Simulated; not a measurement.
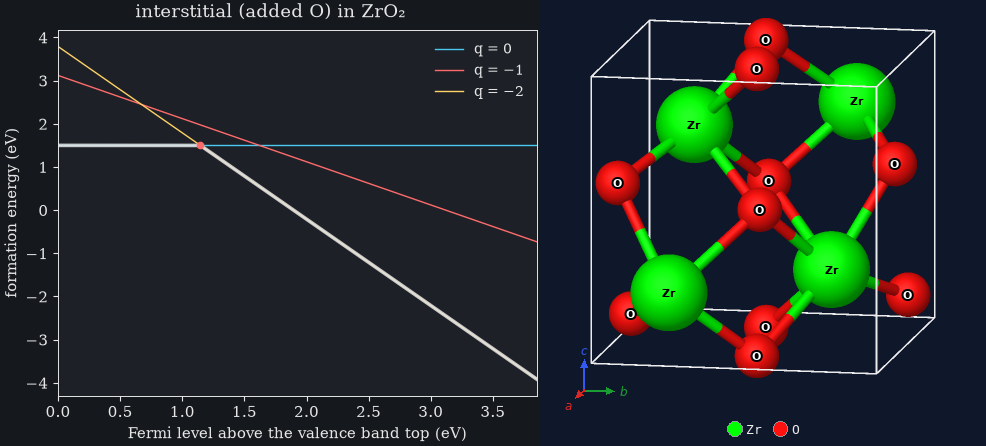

The figure shows the formation energy of each charge state against the Fermi level for interstitial (added O) in ZrO₂. The thick line follows the lowest charge state; the axis spans the host's computed gap. The cell is drawn beside the plot.

Cell as given: a = 5.324 Å, b = 5.098 Å, c = 5.128 Å, α = 90.00°, β = 90.00°, γ = 90.00°; 12 atoms.

Calculation: charge states of a point defect in a periodic supercell, each relaxed, energies over the elements' standard states with the Fermi level at the host's valence band top, point-charge and potential alignment terms added, no band filling term, levels over that top; plane waves with PAW datasets; energies extrapolated to zero smearing. Level: PBE, allowed.

- host atoms in supercell: 48
- wave cutoff: 420 eV
- k mesh: 2×2×2
- occupations: Gaussian
- smearing width: 0.01 eV
- k shift: (0.5, 0.5, 0.5) (mesh steps)
- start displacement: 0 Å
- defect kind: interstitial
- added element: O
- defect place: (0.0417, 0.2083, 0.875) (fraction of the host cell vector)
- host gap: 3.851 eV
- static dielectric xx yy zz: (24.12, 32.31, 30.51)

> Where do the charge transition levels lie?

The stable charge changes at 1.15 eV (0/−2) above the valence band top.

> Which charge is stable in p-type, intrinsic and n-type conditions?

Of the charges run, the lowest is 0 at the valence band top, −2 at mid-gap and −2 at the conduction band bottom, 3.85 eV higher.

Caveats: charged cell in a neutralising background; coarse k mesh; small supercell; symmetry that the supercell leaves at the site kept.

Wall time of the runs: PBE single point (48 atoms), 19 s on 4 threads of Arm Neoverse V2; PBE relaxation (3 runs, 49 atoms), 2.9 to 12 min each on 4 threads of AMD EPYC 7R43 (Zen 3). Launch command: `dft run input.yaml --threads 4 --pin off --max-ram 10240MiB --backend cpu --events-out ev --progress --plain --runs-dir out`. Each time covers all that its run computed. The machines were shared, so the times are rough. The program was a development build.
